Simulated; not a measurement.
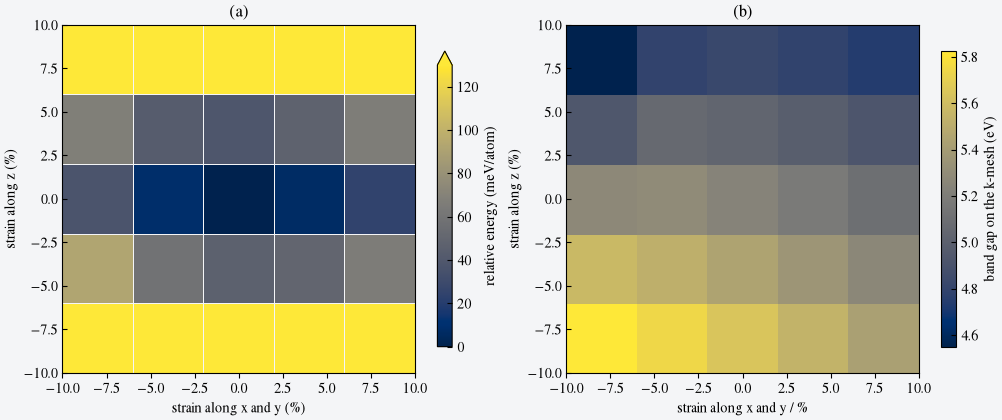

NaCN (Imm2, No. 44; 3 atoms in the cell). The cell is strained homogeneously, by one strain along x and y and another along z, with fractional coordinates fixed (x along [1 0 0], z along [0 0 1] of the conventional cell). Coordinates scanned: (1) strain along x and y; (2) strain along z. The scan uses a 5 × 5 grid. Points are written as (first, second). All energies are given in meV/atom relative to the lowest grid point. The reference cell is the one listed in the database, not relaxed at this level. Method: DFT PBE, scalar-relativistic, plane waves, PAW. Settings: cutoff 420 eV, k-mesh 8×8×8, gaussian smearing 0.05 eV, no spin polarisation.

Panel (a) is the energy; panel (b) is the computed band gap on the k-mesh, in eV.

In the figure: one coloured cell a grid point, one colour for all values above the top of the scale.

> How does the band gap on the k-mesh vary over the map, and what is it at the lowest grid point?

It runs from 4.55 eV at (−8 %, 8 %) to 5.82 eV at (−8 %, −8 %). At the lowest grid point, (0 %, 0 %), it is 5.24 eV.
